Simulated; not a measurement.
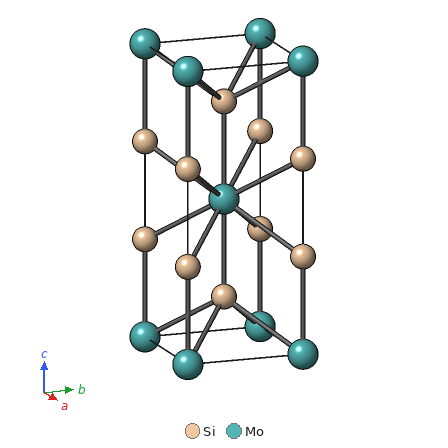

System: Si₂Mo, space group I4/mmm (No. 139). The picture shows the conventional cell.

The given structure:
```
Si Mo
1.0
    -1.60000    1.60000    3.93050
     1.60000   -1.60000    3.93050
     1.60000    1.60000   -3.93050
Si Mo
2 1
Direct
  0.33300 0.33300 0.00000
  0.66700 0.66700 0.00000
  0.00000 0.00000 0.00000
```

Computed with an electronic-structure code: volume and cell lengths of one structure relaxed by several density functionals; plane waves with PAW datasets, Γ-centred k mesh. All runs: no spin polarisation.

occupations Gaussian; smearing width 0.1 eV.

The space group named is that of the starting cell.

Describe the result: the volume by functional. The cases: PBE; PBE+D3(BJ); PBEsol.

PBE+D3(BJ) gives 13.127 Å³/atom, PBEsol 13.267 Å³/atom and PBE 13.578 Å³/atom.

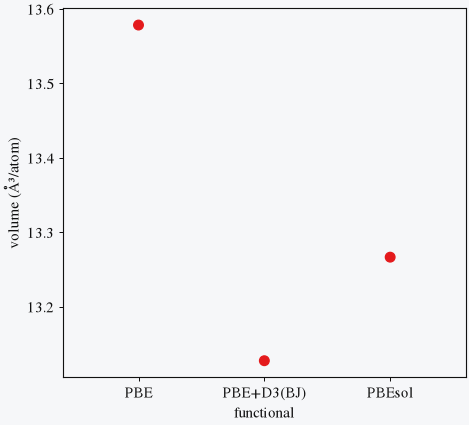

Cost: 3 of the runs behind this (inputs of 3 atoms) needed 53 to 71 s of wall time each, on one thread of Intel Xeon Platinum 8488C (Sapphire Rapids). The hosts were shared, and the program was a development build.
